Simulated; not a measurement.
The calculation's input:

```
crystal:
  lattice:
    - [-4.0572464289, 4.0572464289, 5.9540720464]
    - [4.0572464289, -4.0572464289, 5.9540720464]
    - [4.0572464289, 4.0572464289, -5.9540720464]
  atoms:
    - { symbol: Cs, position: [0.75, 0.25, 0.5] }
    - { symbol: Cs, position: [0.25, 0.75, 0.5] }
    - { symbol: Pb, position: [0.0, 0.0, 0.0] }
    - { symbol: Pb, position: [0.5, 0.5, 0.0] }
    - { symbol: Br, position: [0.25, 0.25, 0.0] }
    - { symbol: Br, position: [0.75, 0.75, 0.0] }
    - { symbol: Br, position: [0.6844027349, 0.1844027349, 0.8688054699] }
    - { symbol: Br, position: [0.3155972651, 0.8155972651, 0.1311945301] }
    - { symbol: Br, position: [0.1844027349, 0.3155972651, 0.5] }
    - { symbol: Br, position: [0.8155972651, 0.6844027349, 0.5] }
basis:
  ecutwfc: 420
kpoints:
  mp_grid: { grid: [6, 6, 6] }
hamiltonian:
  xc: pbesol
scf:
  occupations: { method: gaussian, width: 0.05 }
output:
  forces: true
  stress: true
  eigenvalues: true
  write_density: true
  write_potential: true
  elf: true
  volumetric_format: npy
```

Command:

```sh
dft run input.yaml --threads 2 --pin off --max-ram 5120MiB --backend cpu --events-out ev --progress --plain --runs-dir out
```

Below, planes, directions and counts refer to the conventional cell (a = 8.11 Å, b = 8.11 Å, c = 11.91 Å, α = 90.00°, β = 90.00°, γ = 90.00°).

Space group I4/mcm; a cell that goes back to a database of computed crystals (as listed there, or changed since), not necessarily the ambient phase.

All numbers below come from DFT PBEsol, scalar-relativistic, plane waves, PAW.

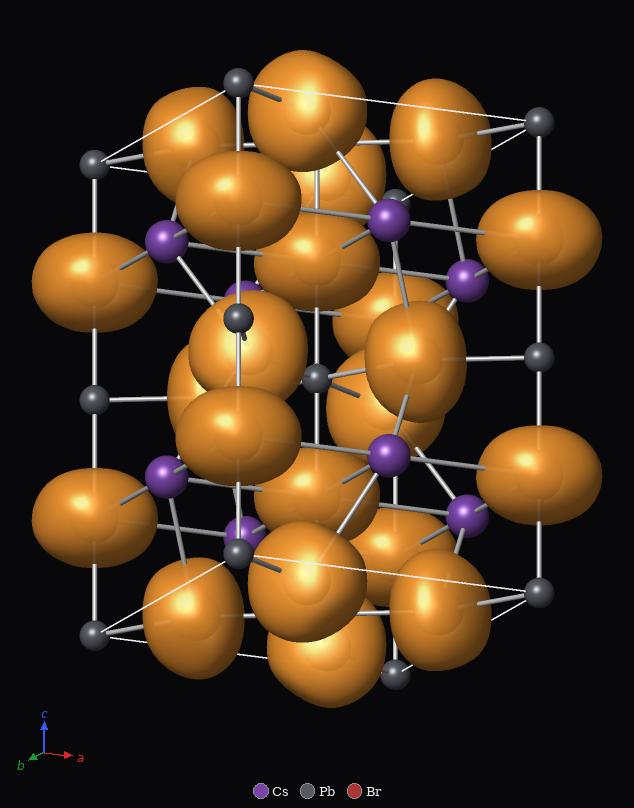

CsPbBr$_{3}$. Isosurface of the ELF at 0.65 (orange), seen at an oblique angle. Core shells and regions of very low density are left out. Sticks mark near contacts.

In a PAW calculation such maps are meaningful between the atoms, not at the nuclei.

Question: Identify the bonds, lone pairs and shells in this picture.

Answer: The ELF exceeds this value in twelve regions wrapped around Br (the valence shell of each), counted in one cell of 20 atoms. Regions shared between cells count once. Along the contacts the grid gives the following. Pb–Br (2.97 Å): the ELF is about 0.25 at the midpoint. Cs–Br (3.65 Å): the ELF is about 0.05 at the midpoint: a largely ionic contact.

Question: Does the calculation give a band gap?

Answer: It is gapped, with a Kohn–Sham gap of 1.6 eV on the k-point mesh (the band edges may lie off the mesh, which would make the gap smaller).

Time and hardware: the PBEsol single point behind this (10 atoms in its input) took 25 s on 2 threads of Arm Neoverse V2, with a peak memory of 0.95 GiB. The host was shared, so the time is rough. The program was a development build.
